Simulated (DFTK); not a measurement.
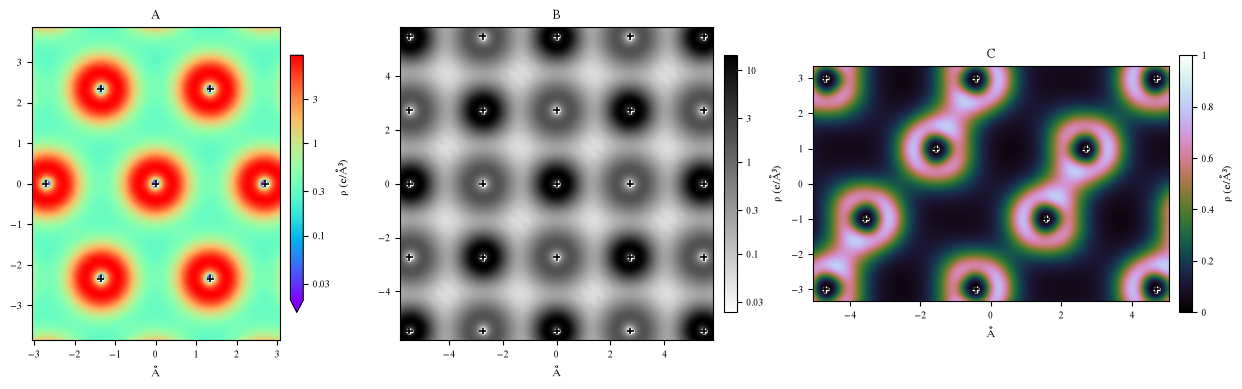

The valence pseudo-density of 3 systems, each on a plane through atoms (crosses mark nuclei in the plane).

Theory: DFTK 0.8.2, Kohn-Sham DFT of a periodic cell, PBE, dojo.nc.sr.PBE.v0_4_1.standard.upf.

System 1: AgCl, the (100) plane of the conventional cell. Space group Fm-3m; computed pressure about 4 GPa in this cell.

```
Ag Cl
1.0
     5.47000    0.00000    0.00000
     0.00000    5.47000    0.00000
     0.00000    0.00000    5.47000
Ag Cl
4 4
Direct
  0.00000 0.00000 0.00000
  0.50000 0.50000 0.00000
  0.50000 0.00000 0.50000
  0.00000 0.50000 0.50000
  0.50000 0.00000 0.00000
  0.00000 0.50000 0.00000
  0.00000 0.00000 0.50000
  0.50000 0.50000 0.50000
```

System 2: Ru, the (001) plane of the conventional cell. Space group P6₃/mmc; computed pressure about 5 GPa in this cell.

```
CELL_PARAMETERS angstrom
2.70580 0.00000 0.00000
-1.35290 2.34329 0.00000
0.00000 0.00000 4.28190
ATOMIC_POSITIONS crystal
Ru 0.66667 0.33333 0.75000
Ru 0.33333 0.66667 0.25000
```

System 3: P, the (110) plane of the conventional cell. Space group R-3m; a cell that goes back to a database of computed crystals (as listed there, or changed since), not necessarily the ambient phase.

```xyz
6
Lattice="3.4515 0.0000 0.0000 -1.7257 2.9890 0.0000 0.0000 0.0000 9.3890" Properties=species:S:1:pos:R:3 pbc="T T T"
P     1.7257    0.9963    0.9976
P     0.0000    1.9927    4.1273
P     0.0000    0.0000    7.2570
P     0.0000    0.0000    2.1321
P     1.7257    0.9963    5.2617
P     0.0000    1.9927    8.3915
```

Q: Match each panel to its system.

A: Panel A is system 2, Ru: the plane holds Ru. Ru–Ru (2.71 Å): ρ at the midpoint is about 0.41 e/Å³. Panel B is system 1, AgCl: the plane holds Ag and Cl. Ag–Cl (2.73 Å): ρ at the midpoint is about 0.25 e/Å³. Panel C is system 3, P: the plane holds P. P–P (2.29 Å): ρ is about 0.68 e/Å³ halfway.

Cost: 3 timed runs behind this (PBE single point; inputs of 2 atoms) took 61 s to 2.3 min of wall time each, on one thread of AMD EPYC 9R45 (Zen 5) or Intel Xeon Platinum 8488C (Sapphire Rapids). Launch command: `julia --threads=1 run.jl`. The hosts were shared with other jobs, which can slow a run.
